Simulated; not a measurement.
Al8Ga9CuN18: several calculations on one system

## 1. Relaxation

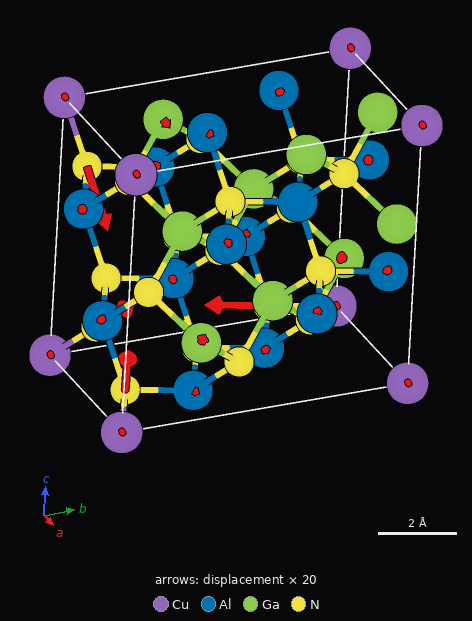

A relaxation of a defect cell of composition Al8Ga9CuN18. The starting structure is drawn; red arrows show the displacements, magnified 20 times.

A ball-and-stick model of the cell of the calculation, seen slightly off an axis.

Case: Cu on a Al site (a), charge +0, atoms relaxed at the host's cell.

The calculation used DFT PBE, scalar-relativistic, plane waves, PAW. (plane-wave cutoff 420 eV; k-point mesh 2 × 2 × 2; occupations gaussian; smearing width 0.01 eV; mesh shifted by (0.5, 0.5, 0.5); collinear spin; atoms relaxed in a fixed cell; force threshold 0.025 eV/Å; at most 45 steps)

Which element moves most?

Nitrogen: up to 0.093 Å, against 0.015 Å for gallium.

What did the optimiser do to the structure, and how much energy did it gain?

The largest moves, 0.093 Å, are those of N atoms. By element the largest moves are N 0.093 Å, Ga 0.015 Å, Al 0.010 Å, Cu 0.007 Å. The lattice vectors keep their values. Some distances before and after: Cu–N 1.920 → 2.015 Å, Cu–N 1.909 → 1.984 Å, Ga–N 1.983 → 1.957 Å, Al–N 1.920 → 1.897 Å. Among the angles between lasting bonds that change: Al–N–Al 111.4° → 114.5°, N–Al–N 111.4° → 108.4°, Cu–N–Al 111.4° → 108.5°. The energy falls by 0.247 eV per cell of the calculation in 4 accepted moves (5 points after the start). The largest force component goes from 1.4 to 0.00089 eV/Å. The line search rejected the trial step at point 3 of the run, counted from 0. The run took 110 s on 4 threads of Arm Neoverse V1, with other jobs on the host, peak memory 1.5 GiB.

Limits of the set-up: the periodic images lie only 7.5 Å apart, so the values are limited by the cell's size.

## 2. Relaxation

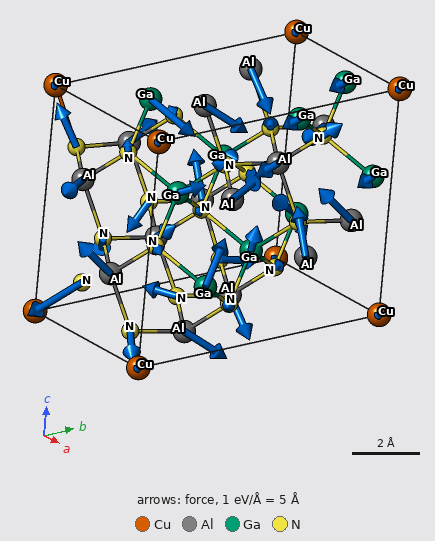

Starting geometry of a defect cell of composition Al₈Ga₉CuN₁₈ (cell charge +1) with the computed forces as blue arrows. The picture is a ball-and-stick view of the cell of the calculation, seen slightly off an axis.

Case: Cu on a Al site (a), charge +1, atoms relaxed at the host's cell.

All numbers below come from an electronic-structure code, DFT PBE, scalar-relativistic, plane waves, PAW. Set-up: plane-wave cutoff 420 eV; k-point mesh 2 × 2 × 2; occupations gaussian; smearing width 0.01 eV; mesh shifted by (0.5, 0.5, 0.5); collinear spin; atoms relaxed in a fixed cell; force threshold 0.025 eV/Å; at most 45 steps.

Is this structure relaxed? If not, where do the atoms go?

It isn't relaxed: the largest force vector, on an N atom, is 0.47 eV/Å. The final displacements follow the starting forces only in part (cosine between the two patterns 0.84). Over 3 geometry steps the energy falls by 45.1 meV per cell of the calculation. The largest force component goes from 0.47 to 0.013 eV/Å. The atom that moves furthest is an N atom (0.043 Å along [−1 −1 −1]). By element the largest moves are N 0.043 Å, Cu 0.014 Å, Al 0.013 Å, Ga 0.012 Å. The lattice vectors keep their values. Among the contacts that change: Cu–N 1.984 → 1.955 Å, Ga–N 1.939 → 1.963 Å, Cu–N 2.015 → 1.993 Å, Al–N 1.897 → 1.914 Å.

Limits of the set-up: the k-point mesh may be coarse for a cell with partly filled bands; the periodic images lie only 7.5 Å apart, so the values are limited by the cell's size; the cell is charged, on a uniform background, and energies carry no finite-size correction.

## 3. Defect

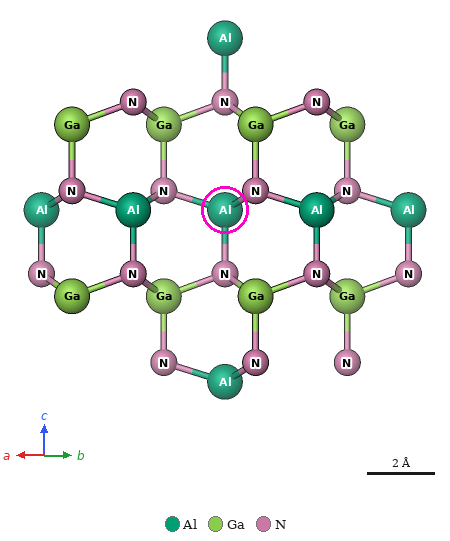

Perfect AlGaN₂. A ball-and-stick model of the atoms within 6.0 Å of one point, in a slice 3.4 Å thick across the line of sight, seen along [110].

All numbers below come from DFT PBE, scalar-relativistic, plane waves, PAW. (plane-wave cutoff 420 eV; k-point mesh 2 × 2 × 2; occupations gaussian; smearing width 0.01 eV; mesh shifted by (0.5, 0.5, 0.5); collinear spin) The cell is small and the k-mesh coarse, so the numbers are rough. The axes drawn are those of the host's conventional cell.

An aluminium atom is replaced by copper at the ringed place, in charge state 0. The supercell has 36 sites, and the atoms are relaxed at the host's cell.

Q: How do the neighbours respond?

A: In the host the Al atom has 4 N at 1.91 to 1.92 Å; the Cu atom ends with 4 N at 1.98 to 2.02 Å. Of the host's atoms, a nitrogen atom moves furthest from its site, by 0.09 Å. The cell's net moment is 2.00 μB. Relaxing the atoms from the host's sites lowers the energy by 0.25 eV. At a tolerance of 0.02 Å the relaxed supercell has space group R3m.

The relaxed defect, seen from the same direction:

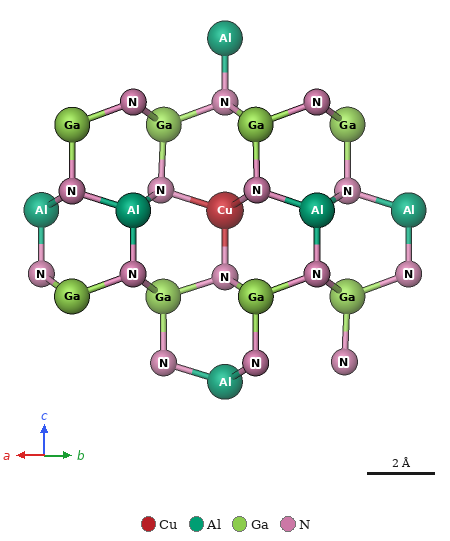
